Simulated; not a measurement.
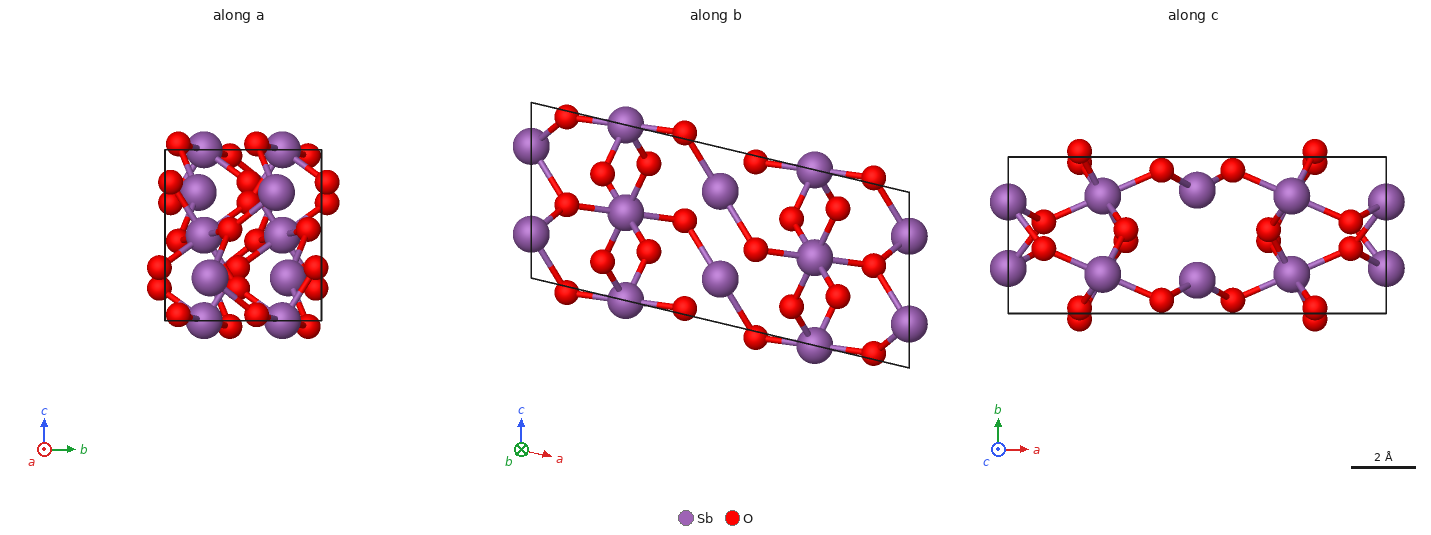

The crystal in a ball-and-stick representation, seen along the a axis, along the b axis and along the c axis. The frame is the conventional unit cell; atoms at its boundary are shown with their periodic copies.

Cell parameters: a = 12.231 Å, b = 4.927 Å, c = 5.527 Å, α = 90.00°, β = 103.38°, γ = 90.00°.

**Which compound is drawn?**

SbO2. The cell holds 8 Sb, 16 O, counting shared atoms by their share.

**Identify the Bravais lattice.**

Base-centred monoclinic.

**Is the bonded network molecular, chain-like, layered or three-dimensional?**

The bonds build a three-dimensional framework.

The initial geometry was a structure listed in the Materials Project. A relaxation with DFT, PBE, plane waves, PAW gave the geometry drawn.

The PBE relaxation behind this (12 atoms in its input) took 2.5 min of wall time on one NVIDIA H100 GPU, with 2 threads of AMD EPYC 7R13 (Zen 3). The host was shared with other jobs. The program was a development build.
